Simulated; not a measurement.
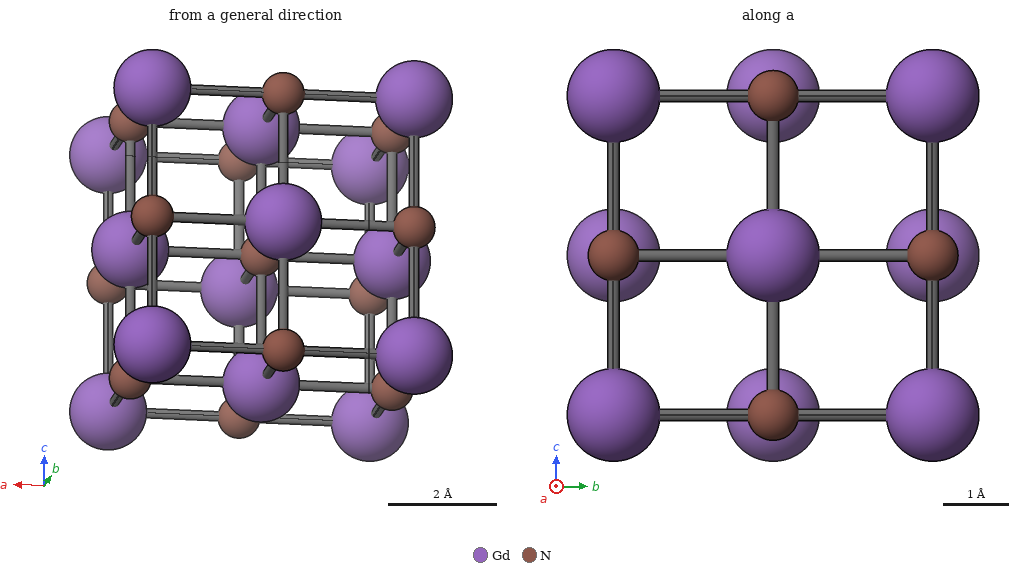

An orthographic ball-and-stick view of the structure, from a general direction and along the a axis. The lines enclose the conventional unit cell; boundary atoms appear with their images.

The cell is given by a = 4.95 Å, b = 4.95 Å, c = 4.95 Å, α = 90.00°, β = 90.00°, γ = 90.00°.

> Work out the formula from the picture.

GdN. The cell holds 4 Gd, 4 N, counting shared atoms by their share.

> Identify the Bravais lattice.

Face-centred cubic.

> Space group?

Fm-3m (No. 225), with Gd on 4a and N on 4b.

> What is the name of this structure type?

Rock salt (NaCl type).

> How do the bonded atoms link up through the crystal?

The bonds build a three-dimensional framework.

Origin of the cell: a structure as deposited in the Crystallography Open Database. The cell was then strained or its atoms displaced on purpose. It was run through an electronic-structure code as a DFT input.

The run behind this (2 atoms in its input) took 12 s (wall time) on one thread of Arm Neoverse V1, with a peak memory of 0.44 GiB. The host was shared, so the time is rough. The program was a development build.
